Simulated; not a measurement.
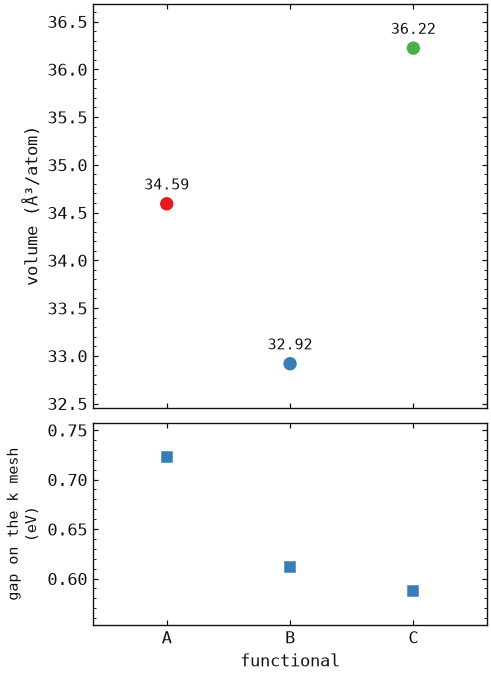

The plot gives the computed volume by functional, with the gap on the k mesh below, for CdTe, space group F-43m (No. 216). The labels are replaced by letters. In alphabetical order the cases are: LDA; PBE; PBE+D3(BJ).

The cell holds 2 atoms.

How it was computed, with an electronic-structure code: volume and cell lengths of one structure relaxed by several density functionals; plane waves with PAW datasets, Γ-centred k mesh. All runs: no spin polarisation.

occupations Gaussian; smearing width 0.02 eV.

The space group named is that of the starting cell.

### Which letter stands for which functional?

A: PBE+D3(BJ) (34.6 Å³/atom); B: LDA (32.9 Å³/atom); C: PBE (36.2 Å³/atom).

Caveats: a crossing between the sampled k points may be missed.

Time and hardware: 3 of the runs behind this (inputs of 2 atoms) took 30 to 47 s of wall time each, on one thread of Arm Neoverse N1 or Arm Neoverse V1. The hosts were shared with other jobs. The program was a development build.
